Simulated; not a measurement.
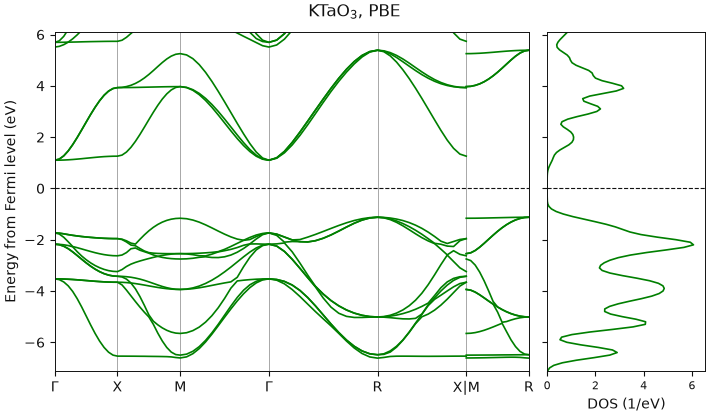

Band structure and density of states. Energies are counted from the Fermi level. The DOS curve is built from the levels of the k mesh with Gaussians 0.55 eV wide, which also blur the band edges; ripples of that width can come from the mesh.

Calculation on cubic perovskite-type KTaO₃, space group Pm-3m, 5 atoms in the cell; cubic a = 3.988 Å.

Level of theory: PBE, built-in PAW, no spin polarisation, no spin-orbit coupling, 7×7×7 k mesh, 420 eV cutoff, Fermi-Dirac smearing of 0.05 eV.

Metal, semiconductor or insulator, and what is the gap?

The bands leave a gap. The gap along this path is 2.22 eV and indirect, from the valence-band top at R to the conduction-band bottom at Γ; the smallest direct gap is 2.83 eV, at Γ. At M the top valence band lies only 0.04 eV lower.

How many bands meet at the valence-band top?

Three bands meet at the valence-band top at R: it is triply degenerate (spin aside).

How much do the top valence band and the lowest conduction band disperse along the path?

The top valence band spans 1.0 eV and the lowest conduction band 4.3 eV.

What are the direct gaps at R, Γ and M?

The direct gaps are 6.51 eV at R, 2.83 eV at Γ and 5.13 eV at M.

Where is the tallest peak of the filled states in the window?

Within the window shown, the tallest peak of the filled states lies 1.1 eV under the valence-band top, at about 6.1 states per eV and cell.

Spin-orbit coupling is left out, which matters for Ta. LDA, GGA and most meta-GGA functionals understate gaps. The cell is at 5 GPa in this functional.

Timing: the PBE band structure behind this (5 atoms in its input) took 3.6 s (wall time) on 2 threads of Arm Neoverse V1. Launch command: `dft run input.yaml --threads 2 --pin off --max-ram 5632MiB --backend cpu --events-out ev --progress --plain --runs-dir out`. The host was shared with other jobs. The program was a development build.
